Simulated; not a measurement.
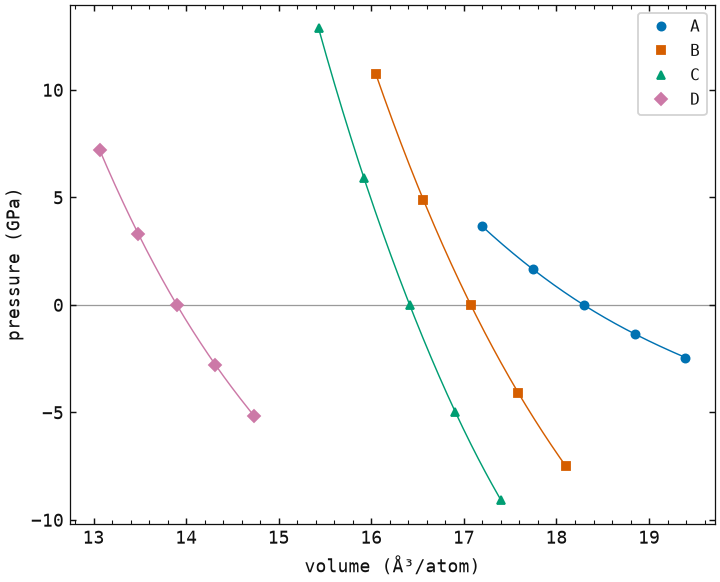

Plotted: pressure against volume, with one curve for each compound, for LiCu₂P₂, TlCu₂S₂, YGe₂Rh₂ and YSi₂Os₂ (all in space group I4/mmm (No. 139)). The labels are replaced by letters.

Computed with an electronic-structure code: third-order Birch-Murnaghan fit to density functional energies at scaled volumes of the given relaxed cell, shape and atoms relaxed at each volume (as far as symmetry leaves them free); energies count from the fitted minimum; plane waves with PAW datasets, Γ-centred k mesh. Level: PBEsol, no spin polarisation.

| setting | value |
| --- | --- |
| wave cutoff | 420 eV |
| occupations | Gaussian |
| smearing width | 0.1 eV |

### Which letter stands for which compound?

A: TlCu2S2; B: YGe2Rh2; C: YSi2Os2; D: LiCu2P2.

Note: no spin polarisation, a magnetic state may lie lower (TlCu2S2).

Timing: 20 of the runs behind this (inputs of 5 atoms) needed 81 s to 3.7 min of wall time each (median 2.6 min), on one thread of Arm Neoverse V1 or Arm Neoverse V2. The hosts were shared, so the times are rough. The program was a development build.
